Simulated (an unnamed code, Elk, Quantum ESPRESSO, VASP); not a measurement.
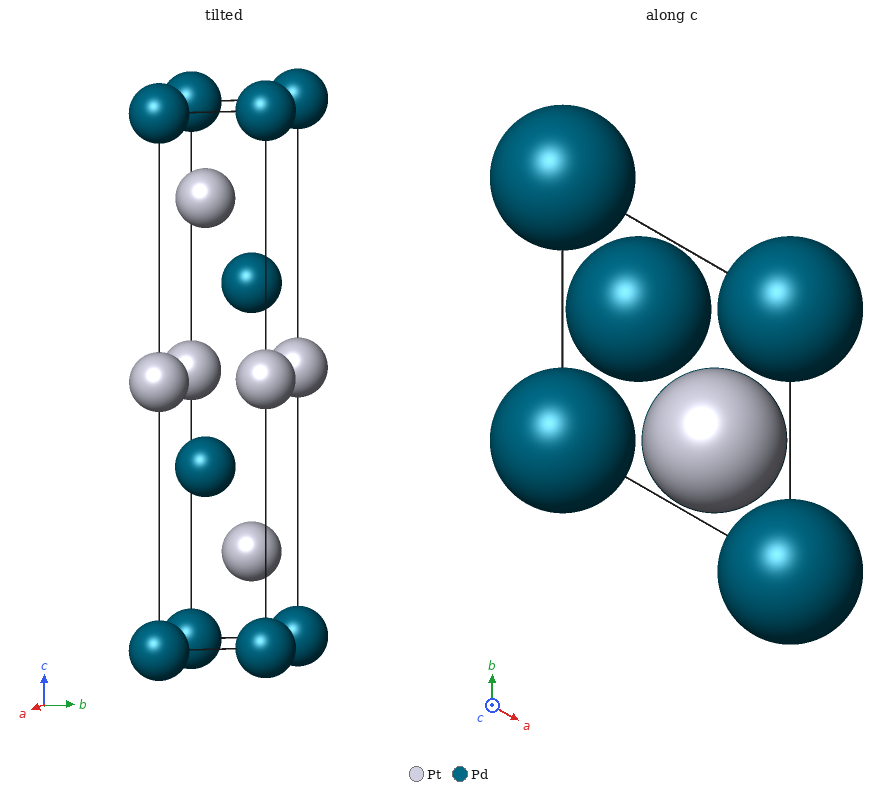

PdPt, space group R-3m (No. 166), a = 2.767 Å, b = 2.767 Å, c = 13.681 Å, α = 90.00°, β = 90.00°, γ = 120.00° (15.12 Å³/atom). The image is a spheres-only drawing of a crystal, viewed slightly off an axis and along the c axis. The conventional unit cell is outlined; an atom on or near a face, edge or corner is repeated at each equivalent position. The cell is a structure listed in the Materials Project. It needn't be the stable form of this composition.

The cell was scaled uniformly, at fixed shape and fractional positions, in four programs or potential sets. Alike in all runs: functional PBE; k mesh 11 × 11 × 11 on the run's cell of 2 atoms; occupations fermi-dirac, width 0.05 eV; no spin polarisation; no spin-orbit coupling.

Energies from Quantum ESPRESSO (SSSP 1.3 efficiency):

```tsv
volume (Å³/atom)	E − E(lowest point) (meV/atom)
14.210	71.56
14.512	37.99
14.814	15.76
15.117	3.50
15.419	0.00
15.721	4.20
16.024	15.15
```

> Fit a third-order Birch-Murnaghan equation of state to these points.

V0 = 15.40 Å³/atom, B0 = 209 GPa and B0′ = 5.6. V0 lies 1.9 % above the volume of the cell as given.

The same fit in all programs:

| program | V0 (Å³/atom) | B0 (GPa) | B0′ |
| --- | --- | --- | --- |
| Quantum ESPRESSO (SSSP 1.3 efficiency) | 15.40 | 209 | 5.6 |
| VASP (PBE potentials, release 64 Pt, Pd) | ? | ? | ? |
| Elk (all-electron) | 15.41 | 209 | 5.5 |
| unnamed code (unnamed-code PAW soft_1) | 15.42 | 208 | 5.6 |

> What does VASP (PBE potentials, release 64 Pt, Pd) give?

V0 = 15.40 Å³/atom, B0 = 208 GPa and B0′ = 5.6. The other rows span 15.40 to 15.42 Å³/atom and 208 to 209 GPa.

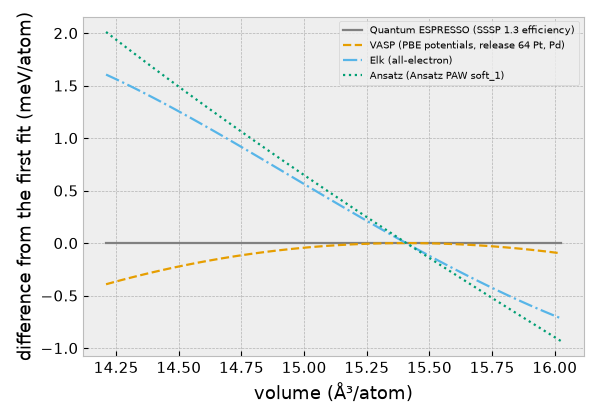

Each fitted curve, counted from its own minimum, less that of Quantum ESPRESSO (SSSP 1.3 efficiency). With one functional throughout, the spread comes from potentials, basis sets and numerical settings; B0′ is uncertain by a few tenths over so narrow a range.

Caveat: the cell was scaled at fixed shape and fractional positions, which overstates the stiffness of a crystal with free parameters, most of all of layers and chains.

Run times:

- Quantum ESPRESSO: started by `OMP_NUM_THREADS=1 mpirun -n 2 pw.x -nk 2 -in pw.in > pw.out`.
- VASP: started by `mpirun -np 1 vasp_std > vasp.out`.
- Elk: started by `OMP_NUM_THREADS=4 elk`.
- unnamed code: 25 s of wall time on 1 thread of an Intel Xeon at 2.3 GHz.

Timed once on a shared host, so it is rough. The unnamed code's time covers its whole scan over volumes. A run may also have computed things that aren't shown. The unnamed code was a development build. Quantum ESPRESSO was version 7.5.
